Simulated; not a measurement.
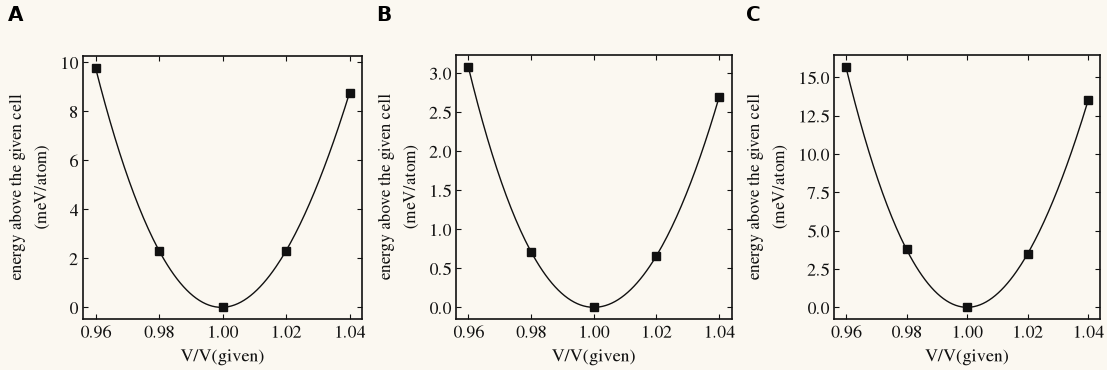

Each panel shows the energy above the given cell against V/V(given) for one of these solids: LiF, Fm-3m (No. 225), 8.3 Å³/atom; ScS, Fm-3m (No. 225), 17.2 Å³/atom; Si₂Mo, I4/mmm (No. 139), 13.2 Å³/atom.

Method: plane-wave density functional theory, PAW datasets, Gaussian smearing 0.05 eV: equation of state, the given zero-pressure cell scaled in volume with shape and atoms relaxed. Level: PBE with D4, no spin polarisation. The state reached is without moments.

Which panel belongs to which solid?

A is ScS (energy above the given cell from 0.00 meV/atom to 9.76 meV/atom); B is LiF (energy above the given cell from 0.00 meV/atom to 3.07 meV/atom); C is Si₂Mo (energy above the given cell from 0.00 meV/atom to 15.64 meV/atom).

Time and hardware: 15 of the runs behind this (inputs of 2 to 3 atoms) needed 0.41 to 4.1 s of wall time each (median 0.48 s), on 4 threads of Arm Neoverse V1 or Arm Neoverse V2. The hosts were shared with other jobs. The program was a development build.
